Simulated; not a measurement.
System: C, space group Fd-3m (No. 227).

Input file:
```
crystal:
  lattice:
    - [0.0, 1.78337, 1.78337]
    - [1.78337, 0.0, 1.78337]
    - [1.78337, 1.78337, 0.0]
  atoms:
    - { symbol: C, position: [0.75, 0.75, 0.75] }
    - { symbol: C, position: [0.5, 0.5, 0.5] }
hamiltonian:
  xc: pbesol
  pseudopotentials: { kind: paw }
kpoints:
  mp_grid: { grid: [10, 10, 10] }
scf:
  occupations: { method: fixed }
output:
  forces: true
  stress: true
elastic:
  mode: relaxed_ion
  stencil: two_point
```

Command:
```bash
dft run input.yaml --threads 2 --pin off --max-ram 5632MiB --backend cpu --events-out ev --progress --plain --runs-dir out
```

How it was computed, with an electronic-structure code: plane-wave DFT, no spin polarisation; elastic constants in Voigt order on the axes of the given cell. Level: PBEsol.

- k mesh: 10×10×10
- occupations: fixed
- potentials: built-in PAW
- wave cutoff: 420 eV
- density cutoff: 1680 eV
- program settings: xc grid level 2, xc grid task forces

Describe the result: the Young's modulus as a surface whose radius and colour give its value in each direction.

Over all directions E runs from 1022 to 1177 GPa, a ratio of 1.15. E is 1022 GPa along x, y and z alike, and 1177 GPa along the body diagonal x + y + z. The Hill averages are K = 434 GPa and G = 519 GPa; K/G = 0.84.

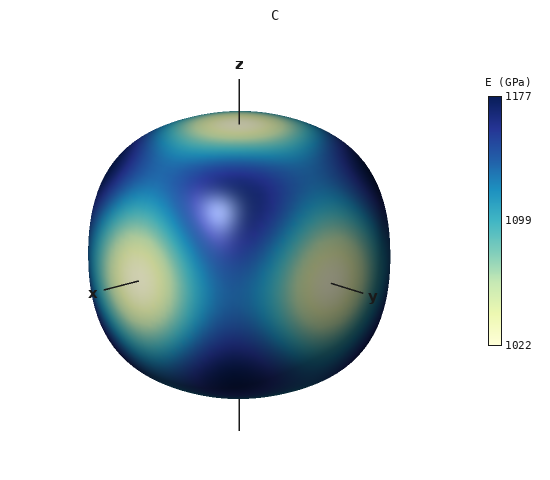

Keep in mind: cell stressed by over 3 GPa; pulay correction over one gpa.

Cost: the PBEsol elastic-constant run behind this (2 atoms in its input) took 6.7 s (wall time) on 2 threads of Intel Xeon at 2.7 GHz, with a peak memory of 0.31 GiB. The host was shared with other jobs. The program was a development build.
